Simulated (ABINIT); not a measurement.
**Phonons q calculation of Mo$_{2}$C (part 1 of 3)**

The run: phonons q calculation of Mo$_{2}$C (P-3m1, 3 atoms in the cell). Method and program: Kohn-Sham DFT of a periodic cell, PBEsol, PseudoDojo NC SR PBEsol v0.4.1 standard, no spin polarisation (ABINIT 10.8.3).

The structure derives from a Materials Project entry.

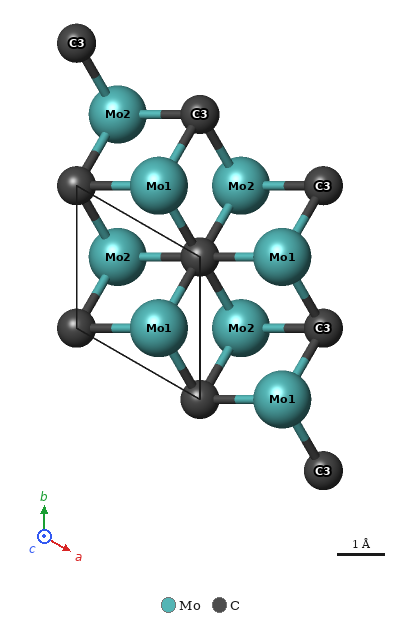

The input geometry (ball-and-stick view of the cell of the calculation, repeated 2 × 2 × 1, along the c axis; atoms are numbered from 1 in the order of the input). An atom can appear more than once, as a periodic image.

### Input file
```
# Datasets
ndtset 3

# Pseudopotentials
pp_dirpath "./"
pseudos "Mo.upf, C.upf"

# Structure
acell 3.04459429 3.0445942931 4.59668827 Angstrom
rprim
     1.0000000000     0.0000000000     0.0000000000
    -0.5000000011     0.8660254031     0.0000000000
     0.0000000000     0.0000000000     1.0000000000
ntypat 2
znucl 42 6
natom 3
typat 1 1 2
chkprim 0
chksymtnons 0
tolsym 1.0e-6
xred
            2/3            1/3   0.7499048700
            1/3            2/3   0.2500951300
            0.0            0.0            1/2

# Plane-wave basis
ecut 41.0
ecutsm 0.5

# k points
ngkpt 8 8 4
nshiftk 1
shiftk 0.0 0.0 0.5

# Exchange and correlation
ixc -116133

# Bands and occupations
nband 24
occopt 3
tsmear 0.05 eV

# SCF cycle
nstep 80

# Output
prteig 0
prtebands 0
prtwf 0
prtden 0
prtpot 0

# Dataset 1: ground state
kptopt1 1
tolvrs1 1.0e-15
prtwf1 1
tolwfr1 1.0e-14
nbdbuf1 4
nline1 6

# Dataset 2: atomic displacements at q = 0.0 0.0 0.5
rfphon2 1
rfatpol2 1 3
rfdir2 1 1 1
getwfk2 1
kptopt2 3
nqpt2 1
qpt2 0.0 0.0 1/2
tolvrs2 1.0e-8

# Dataset 3: atomic displacements at q = 0.5 0.0 0.5
rfphon3 1
rfatpol3 1 3
rfdir3 1 1 1
getwfk3 1
kptopt3 3
nqpt3 1
qpt3 1/2 0.0 1/2
tolvrs3 1.0e-8
```

Hardware: 4 threads of Arm Neoverse V2, 24 GiB of memory available, shared host.

Command:
```bash
mpirun --bind-to none -np 4 abinit run.abi > log 2>&1
```

### The program's output
```
.Version 10.8.3 of ABINIT
 DATASET    1 : space group P-3 m 1 (#164); Bravais hP (primitive hexag.)
================================================================================
 Values of the parameters that define the memory need for DATASET  1.
     intxc =       0    ionmov =       0      iscf =       7    lmnmax =       6
     lnmax =       6     mgfft =      54  mpssoang =       3    mqgrid =    3001
     natom =       3  nloc_mem =       1    nspden =       1   nspinor =       1
    nsppol =       1      nsym =      12    n1xccc =    2501    ntypat =       2
    occopt =       3   xclevel =       2
       mpw =        3157          nfft =       69984          nkpt =          30
================================================================================
================================================================================

 DATASET    2 : space group P-3 m 1 (#164); Bravais hP (primitive hexag.)
================================================================================
 Values of the parameters that define the memory need for DATASET  2 (RF).
     intxc =       0      iscf =       7    lmnmax =       6     lnmax =       6
     mgfft =      54  mpssoang =       3    mqgrid =    3001     natom =       3
  nloc_mem =       1    nspden =       1   nspinor =       1    nsppol =       1
      nsym =      12    n1xccc =    2501    ntypat =       2    occopt =       3
   xclevel =       2
      nfft =       69984          nkpt =         256
================================================================================
================================================================================

 DATASET    3 : space group P-3 m 1 (#164); Bravais hP (primitive hexag.)
================================================================================
 Values of the parameters that define the memory need for DATASET  3 (RF).
     intxc =       0      iscf =       7    lmnmax =       6     lnmax =       6
     mgfft =      54  mpssoang =       3    mqgrid =    3001     natom =       3
  nloc_mem =       1    nspden =       1   nspinor =       1    nsppol =       1
      nsym =      12    n1xccc =    2501    ntypat =       2    occopt =       3
   xclevel =       2
      nfft =       69984          nkpt =         256
================================================================================
================================================================================

--------------------------------------------------------------------------------
------------- Echo of variables that govern the present computation ------------
--------------------------------------------------------------------------------
 -outvars: echo values of preprocessed input variables --------
            acell      5.7534493726E+00  5.7534493785E+00  8.6864819165E+00 Bohr
              amu      9.59400000E+01  1.20110000E+01
          chkprim           0
      chksymtnons           0
             ecut      4.10000000E+01 Hartree
           ecutsm      5.00000000E-01 Hartree
           getwfk1          0
           getwfk2          1
           getwfk3          1
              ixc     -116133
           jdtset        1    2    3
                       outvar_i_n : Printing only first  50 k-points.
           kptopt1          1
           kptopt2          3
           kptopt3          3
         kptrlatt        8    0    0      0    8    0      0    0    4
          kptrlen      3.47459277E+01
            natom           3
            nband1         24
            nband2         24
            nband3         24
           nbdbuf1          4
           nbdbuf2          2
           nbdbuf3          2
           ndtset           3
            ngfft          36      36      54
             nkpt1         30
             nkpt2        256
             nkpt3        256
            nline1          6
            nline2          4
            nline3          4
             nqpt1          0
             nqpt2          1
             nqpt3          1
            nstep          80
             nsym          12
           ntypat           2
                       prtocc : prtvol=0, do not print more k-points.
                       prtocc : prtvol=0, do not print more k-points.
           occopt           3
        optdriver1          0
        optdriver2          1
        optdriver3          1
           prtden           0
        prtebands           0
           prteig           0
            prtwf1          1
            prtwf2          0
            prtwf3          0
              qpt1     0.00000000E+00  0.00000000E+00  0.00000000E+00
              qpt2     0.00000000E+00  0.00000000E+00  5.00000000E-01
              qpt3     5.00000000E-01  0.00000000E+00  5.00000000E-01
           rfphon1          0
           rfphon2          1
           rfphon3          1
            rprim      1.0000000000E+00  0.0000000000E+00  0.0000000000E+00
                      -5.0000000110E-01  8.6602540310E-01  0.0000000000E+00
                       0.0000000000E+00  0.0000000000E+00  1.0000000000E+00
           shiftk      0.00000000E+00  0.00000000E+00  5.00000000E-01
          spgroup         164
           tolsym      1.00000000E-06
           tolvrs1     1.00000000E-15
           tolvrs2     1.00000000E-08
           tolvrs3     1.00000000E-08
           tolwfr1     1.00000000E-14
           tolwfr2     0.00000000E+00
           tolwfr3     0.00000000E+00
           tsmear      1.83746611E-03 Hartree
            typat      1  1  2
                       outvars : Printing only first  50 k-points.
           xangst      1.5222971434E+00  8.7889866665E-01  3.4470789195E+00
                      -3.2660357903E-09  1.7577973333E+00  1.1496093505E+00
                       0.0000000000E+00  0.0000000000E+00  2.2983441350E+00
            xcart      2.8767246832E+00  1.6608777724E+00  6.5140350923E+00
                      -6.1719131612E-09  3.3217555448E+00  2.1724468241E+00
                       0.0000000000E+00  0.0000000000E+00  4.3432409582E+00
             xred      6.6666666667E-01  3.3333333333E-01  7.4990487000E-01
                       3.3333333333E-01  6.6666666667E-01  2.5009513000E-01
                       0.0000000000E+00  0.0000000000E+00  5.0000000000E-01
            znucl       42.00000    6.00000

================================================================================

 chkinp: Checking input parameters for consistency, jdtset=   1.

 chkinp: Checking input parameters for consistency, jdtset=   2.

 chkinp: Checking input parameters for consistency, jdtset=   3.

================================================================================
== DATASET  1 ==================================================================

--- !DatasetInfo
iteration_state: {dtset: 1, }
dimensions: {natom: 3, nkpt: 30, mband: 24, nsppol: 1, nspinor: 1, nspden: 1, mpw: 3157, }
cutoff_energies: {ecut:  41.0, pawecutdg:  -1.0, }
electrons: {nelect:   3.20000000E+01, charge:   0.00000000E+00, occopt:   3.00000000E+00, tsmear:   1.83746611E-03, }
meta: {optdriver: 0, ionmov: 0, optcell: 0, iscf: 7, paral_kgb: 0, }
...

 Real(R)+Recip(G) space primitive vectors, cartesian coordinates (Bohr,Bohr^-1):
 R(1)=  5.7534494  0.0000000  0.0000000  G(1)=  0.1738088  0.1003485  0.0000000
 R(2)= -2.8767247  4.9826333  0.0000000  G(2)=  0.0000000  0.2006971  0.0000000
 R(3)=  0.0000000  0.0000000  8.6864819  G(3)=  0.0000000  0.0000000  0.1151214
 Unit cell volume ucvol=  2.4901823E+02 bohr^3
 Angles (23,13,12)=  9.00000000E+01  9.00000000E+01  1.20000000E+02 degrees

 getcut: wavevector=  0.0000  0.0000  0.0000  ngfft=  36  36  54
         ecut(hartree)=     41.000   => boxcut(ratio)=   2.15672

--- Pseudopotential description ------------------------------------------------
- pspini: atom type   1  psp file is ./Mo.upf
  42.00000  14.00000  180301                  znucl, zion, pspdat
12 -116133 2 -1 1640                          pspcod,pspxc,lmax,lloc,mmax
     nproj     2     2     2

- pspini: atom type   2  psp file is ./C.upf
   6.00000   4.00000  180301                  znucl, zion, pspdat
12 -116133 1 -1 1248                          pspcod,pspxc,lmax,lloc,mmax
     nproj     2     2     0

   1.15996378E+03                                ecore*ucvol(ha*bohr**3)
--------------------------------------------------------------------------------

================================================================================

--- !BeginCycle
iteration_state: {dtset: 1, }
solver: {iscf: 7, nstep: 80, nline: 6, wfoptalg: 0, }
tolerances: {tolwfr: 1.00E-14, tolvrs: 1.00E-15, }
...

     iter   Etot(hartree)      deltaE(h)  residm     vres2
 ETOT  1  -146.13283269287    -1.461E+02 6.331E-02 2.712E+03
 ETOT  2  -146.00659256412     1.262E-01 1.287E-04 4.339E+03
 ETOT  3  -146.57056162323    -5.640E-01 7.692E-03 4.266E+00
 ETOT  4  -146.57156918810    -1.008E-03 1.404E-05 4.599E-01
 ETOT  5  -146.57155247500     1.671E-05 8.101E-06 6.258E-01
 ETOT  6  -146.57166737655    -1.149E-04 1.659E-06 7.176E-03
 ETOT  7  -146.57166843370    -1.057E-06 1.109E-08 1.089E-04
 ETOT  8  -146.57166845322    -1.952E-08 3.944E-10 9.278E-07
 ETOT  9  -146.57166845342    -1.974E-10 4.536E-12 1.812E-08
 ETOT 10  -146.57166845342    -4.832E-12 6.653E-14 6.537E-11
 ETOT 11  -146.57166845342     5.969E-13 8.204E-15 1.354E-11
 ETOT 12  -146.57166845342    -1.393E-12 8.364E-15 4.910E-13
 ETOT 13  -146.57166845342     1.023E-12 8.404E-15 2.110E-15
 ETOT 14  -146.57166845342    -1.023E-12 8.410E-15 3.183E-16

 At SCF step   14  max residual=  8.41E-15 < tolwfr=  1.00E-14 AND vres2   =  3.18E-16 < tolvrs=  1.00E-15 =>converged.

 Cartesian components of stress tensor (hartree/bohr^3)
  sigma(1 1)=  1.44340917E-05  sigma(3 2)=  0.00000000E+00
  sigma(2 2)=  1.44340832E-05  sigma(3 1)=  0.00000000E+00
  sigma(3 3)= -2.46053183E-05  sigma(2 1)=  3.47831813E-11

--- !ResultsGS
iteration_state: {dtset: 1, }
comment   : Summary of ground state results
lattice_vectors:
- [  5.7534494,   0.0000000,   0.0000000, ]
- [ -2.8767247,   4.9826333,   0.0000000, ]
- [  0.0000000,   0.0000000,   8.6864819, ]
lattice_lengths: [   5.75345,    5.75345,    8.68648, ]
lattice_angles: [ 90.000,  90.000, 120.000, ] # degrees, (23, 13, 12)
lattice_volume:   2.4901823E+02
convergence: {deltae: -1.023E-12, res2:  3.183E-16, residm:  8.410E-15, diffor: null, }
etotal    :  -1.46571668E+02
entropy   :   0.00000000E+00
fermie    :   6.01663883E-01
cartesian_stress_tensor: # hartree/bohr^3
- [  1.44340917E-05,   3.47831813E-11,   0.00000000E+00, ]
- [  3.47831813E-11,   1.44340832E-05,   0.00000000E+00, ]
- [  0.00000000E+00,   0.00000000E+00,  -2.46053183E-05, ]
pressure_GPa:  -4.1806E-02
xred      :
- [  6.6667E-01,   3.3333E-01,   7.4990E-01, Mo]
- [  3.3333E-01,   6.6667E-01,   2.5010E-01, Mo]
- [  0.0000E+00,   0.0000E+00,   5.0000E-01,  C]
cartesian_forces: # hartree/bohr
- [ -9.98411464E-27,  -2.19044589E-26,   1.21559404E-03, ]
- [  1.99682293E-27,   1.26815288E-26,  -1.21559404E-03, ]
- [  7.98729171E-27,   9.22293005E-27,  -0.00000000E+00, ]
force_length_stats: {min:   1.22007896E-26, max:   1.21559404E-03, mean:   8.10396025E-04, }
...

 Integrated electronic density in atomic spheres:
 ------------------------------------------------
 Atom  Sphere_radius  Integrated_density
    1        2.00000         10.53372732
    2        2.00000         10.53372732
    3        2.00000          4.21383530
================================================================================

 ----iterations are completed or convergence reached----

 Mean square residual over all n,k,spin=   10.354E-16; max=  84.104E-16
 reduced coordinates (array xred) for    3 atoms
       0.666666666667      0.333333333333      0.749904870000
       0.333333333333      0.666666666667      0.250095130000
       0.000000000000      0.000000000000      0.500000000000
 rms dE/dt=  4.9777E-03; max dE/dt=  1.0559E-02; dE/dt below (all hartree)
    1       0.000000000000      0.000000000000     -0.010559235622
    2       0.000000000000     -0.000000000000      0.010559235622
    3       0.000000000000      0.000000000000      0.000000000000

 cartesian coordinates (angstrom) at end:
    1      1.52229714336698     0.87889866665263     3.44707891954487
    2     -0.00000000326604     1.75779733330526     1.14960935045513
    3      0.00000000000000     0.00000000000000     2.29834413500000

 cartesian forces (hartree/bohr) at end:
    1     -0.00000000000000    -0.00000000000000     0.00121559403724
    2      0.00000000000000     0.00000000000000    -0.00121559403724
    3      0.00000000000000     0.00000000000000    -0.00000000000000
 frms,max,avg= 5.7303652E-04 1.2155940E-03   0.000E+00  0.000E+00  0.000E+00 h/b

 cartesian forces (eV/Angstrom) at end:
    1     -0.00000000000000    -0.00000000000000     0.06250835864916
    2      0.00000000000000     0.00000000000000    -0.06250835864916
    3      0.00000000000000     0.00000000000000    -0.00000000000000
 frms,max,avg= 2.9466723E-02 6.2508359E-02   0.000E+00  0.000E+00  0.000E+00 e/A
 length scales=  5.753449372603  5.753449378461  8.686481916473 bohr
              =  3.044594290000  3.044594293100  4.596688270000 angstroms
 Fermi (or HOMO) energy (hartree) =   0.60166   Average Vxc (hartree)=  -0.50322
 Eigenvalues (hartree) for nkpt=  30  k points:
 kpt#   1, nband= 24, wtk=  0.00781, kpt=  0.0000  0.0000  0.1250 (reduced coord)
  -1.65778   -1.65160   -0.72429   -0.69739   -0.69739   -0.69193   -0.69193   -0.68723
   0.12225    0.32984    0.41082    0.41082    0.51082    0.54782    0.54782    0.54921
   0.56875    0.56875    0.63120    0.63120    0.68925    0.85064    0.85064    0.87081
      occupation numbers for kpt#   1
   2.00000    2.00000    2.00000    2.00000    2.00000    2.00000    2.00000    2.00000
   2.00000    2.00000    2.00000    2.00000    2.00000    2.00000    2.00000    2.00000
   2.00000    2.00000    0.00000    0.00000    0.00000    0.00000    0.00000    0.00000
 prteigrs : prtvol=0 or 1, do not print more k-points.
```

Run time: the ABINIT run behind this took 21 min on 4 MPI ranks of Arm Neoverse V2. The machine was shared with other jobs, which can slow a run.
